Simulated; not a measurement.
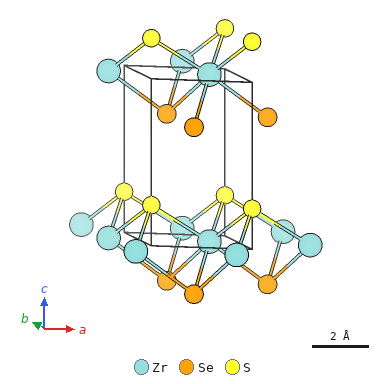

An orthographic ball-and-stick view of the structure, slightly off an axis. The conventional unit cell is outlined; an atom on or near a face, edge or corner is repeated at each equivalent position. Neighbours across the faces are drawn wherever a bond reaches them.

ZrSeS, space group P3m1 (No. 156), a = 3.731 Å, b = 3.731 Å, c = 6.027 Å, α = 90.00°, β = 90.00°, γ = 120.00°. The structure comes from a structure listed in the Materials Project. Earlier steps of the study may have refined or changed the cell and positions. An electronic-structure calculation with the program was run on it.

This one geometry was computed with an electronic-structure code (DFT, plane waves, PAW) at six levels of theory: PBE0, HSE06, PBE with spin-orbit coupling, r2SCAN, LDA and PBE.

Which level gives the highest pressure at this volume, and what does that say about its equilibrium volume?

Highest: PBE with spin-orbit coupling (1.4 GPa), r2SCAN (0.9 GPa) and PBE (1.4 GPa), which points to the largest equilibrium volume. Lowest, with the smallest volume: LDA (-3.9 GPa). Levels within 0.5 GPa of each other can't be told apart.

How does the band gap change with the level of theory?

PBE with spin-orbit coupling: a gap of 0.50 eV, indirect; LDA: a gap of 0.51 eV, indirect; PBE: a gap of 0.61 eV, indirect; r2SCAN: a gap of 0.93 eV, indirect; HSE06: a gap of 1.31 eV, indirect; PBE0: a gap of 1.97 eV, indirect.

Collect the results in a table.

| level | cutoff (eV) | k-mesh of the run's cell | gap (eV) | pressure (GPa) |
| --- | --- | --- | --- | --- |
| PBE0 | 420 | 6×6×4 | 1.97 | 0.2 |
| HSE06 | 420 | 6×6×4 | 1.31 | 0.2 |
| PBE with spin-orbit coupling | 420 | 12×12×4 | 0.50 | 1.4 |
| r2SCAN | 500 | 12×12×4 | 0.93 | 0.9 |
| LDA | 420 | 12×12×4 | 0.51 | -3.9 |
| PBE | 420 | 12×12×4 | 0.61 | 1.4 |

Gaps are taken on the k-mesh, the band path or extra points of each run.

Cost: 6 timed runs behind this (inputs of 3 atoms) took 7.1 s to 2.1 min of wall time each (median 26 s), on 2 threads of Arm Neoverse V2. Of these: LDA single point, 7.1 s; PBE band structure, 7.6 s; r2SCAN single point, 13 s; HSE06 single point, 2 min; PBE0 single point, 2.1 min. Launch command: `dft run input.yaml --threads 2 --pin off --max-ram 2211MiB --backend cpu --events-out ev --progress --plain --runs-dir out`. Each time covers all that its run computed. The hosts were shared, and the program was a development build.
